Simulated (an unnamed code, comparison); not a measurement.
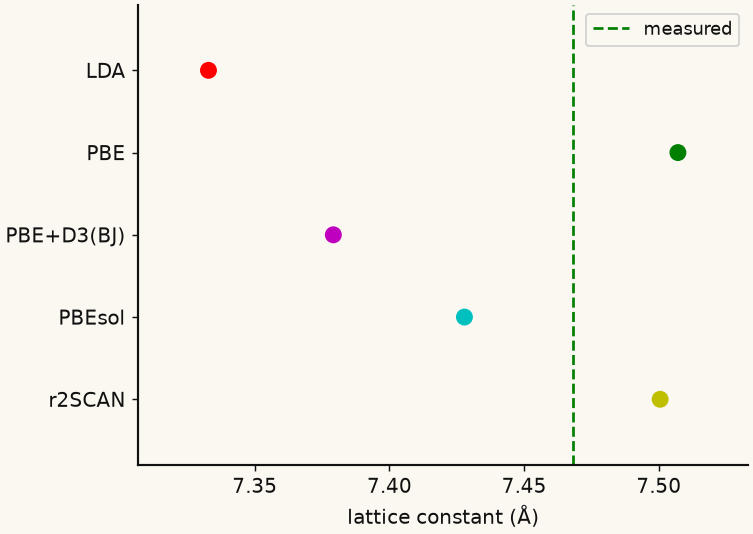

**Figure.** Lattice constant a (Fm-3m, standard setting) by several levels of theory beside the measured value for LaMg₃ (cubic BiF3-type), space group Fm-3m (No. 225).

The measurement: powder X-ray diffraction, Rietveld; crushed Bridgman-grown single crystals.

Settings: LDA: 420 eV, k mesh 10×10×10, own relaxed cell; PBE: 420 eV, k mesh 10×10×10, own relaxed cell; PBE+D3(BJ): 420 eV, k mesh 10×10×10, own relaxed cell; PBEsol: 420 eV, k mesh 10×10×10, own relaxed cell; r2SCAN: 500 eV, k mesh 10×10×10, own relaxed cell.

The measured value is 7.468 Å. About equally near: r2SCAN; PBE; PBEsol. From nearest to farthest: r2SCAN 7.500 (+0.4 %); PBE 7.507 (+0.5 %); PBEsol 7.428 (−0.5 %); PBE+D3(BJ) 7.379 (−1.2 %); LDA 7.333 (−1.8 %) (values in Å). The measurement lies within the span of the levels: LDA falls short and PBE overshoots, the usual pattern of over- and underbinding.

Method: density functional and related methods for the ideal system with static nuclei, beside a published experiment (unnamed code).

Note: about the measurement: crushed single crystals; measurement temperature not stated; about the measurement and the calculation: same cubic lattice constant of the same phase; measured probably near room temperature, computed with static nuclei.

Notes kept with the whole set of runs made for this paper; some concern runs or levels that aren't shown here:
- Cells, moduli and phonons were computed without spin-orbit coupling.
- A check of the database entry that serves as start cell says: an entry of 1934. It is no reference to that extent; relaxed levels don't depend on it.

Wall time of the runs with 4 atoms in the input, where recorded: PBE single point, 0.84 s; PBE cell relaxation, 8.9 s; PBE+D3(BJ) cell relaxation, 12 s; LDA cell relaxation, 12 s; PBEsol cell relaxation, 14 s; r2SCAN cell relaxation, 22 s. They ran on 2 threads of Arm Neoverse V2. Launch command: `dft run input.yaml --threads 2 --pin off --max-ram 5120MiB --backend cpu --events-out ev --progress --plain --runs-dir out`. Each time covers all that its run computed. The hosts were shared, so the times are rough. The unnamed code was a development build.
